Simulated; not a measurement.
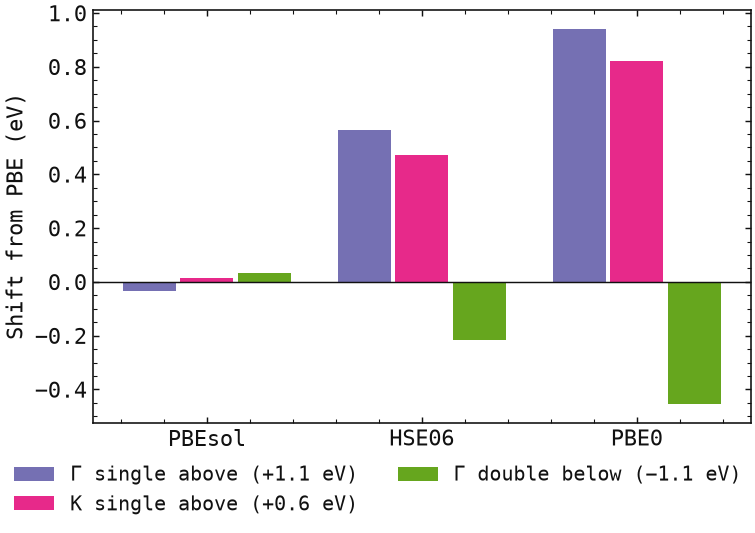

Levels near the Fermi level of NiAs-type HfC, space group P6_3/mmc (No. 194), 4 atoms in the cell (a = 3.343 Å, c = 5.203 Å (hexagonal axes)), a metal, by four methods on one cell, as shifts from PBE. Each level is counted from the Fermi level of its run and named by k point, degeneracy (spin aside) and side; the legend gives its PBE energy.

Q: Which method departs most from PBE, and how?

A: PBE0: it moves Γ single above by +0.94 eV, K single above by +0.82 eV and Γ double below by −0.45 eV. Exact exchange pushes filled levels down from the Fermi level and so widens the occupied bands.

| method | Γ single above (eV) | K single above (eV) | Γ double below (eV) |
| --- | --- | --- | --- |
| PBE | 1.06 | 0.60 | −1.15 |
| PBEsol | 1.03 | 0.62 | −1.11 |
| HSE06 | 1.63 | 1.07 | −1.36 |
| PBE0 | 2.01 | 1.42 | −1.60 |

Settings. PBE: built-in PAW, 9×9×5 k mesh, 420 eV cutoff, Fermi-Dirac smearing of 0.05 eV. PBEsol: built-in PAW, 9×9×5 k mesh, 420 eV cutoff, Fermi-Dirac smearing of 0.05 eV. HSE06: built-in PAW, 6×6×4 k mesh, 420 eV cutoff, Fermi-Dirac smearing of 0.05 eV. PBE0: built-in PAW, 6×6×4 k mesh, 420 eV cutoff, Fermi-Dirac smearing of 0.05 eV. No run carries moments or holds spin-orbit coupling.

Spin-orbit coupling is left out, which matters for Hf. The usual form of HfC is rocksalt. PBEsol, HSE06 and PBE0: the PAW data sets were made with another functional. HSE06 and PBE0: the k mesh is coarse, so the values aren't converged, least of all with exact exchange. PBE0: unscreened exact exchange wrongly thins out the states at the Fermi level of a metal. The meshes or smearings differ, which moves the Fermi levels.

Wall time of the runs with 4 atoms in the input: PBE single point, 1.4 s on 2 threads; PBEsol single point, 2.5 s on one thread; PBE0 single point, 30 s on one NVIDIA H100 GPU, with 2 threads; HSE06 band structure, 92 s on one NVIDIA H100 GPU, with 2 threads. They ran on 1 to 2 threads of various AMD EPYC, Arm Neoverse and Intel Xeon processors, plus one NVIDIA H100 GPU for 2 of the runs. The times give a sense of scale, and aren't a controlled comparison. The hosts were shared with other jobs. The program was a development build.
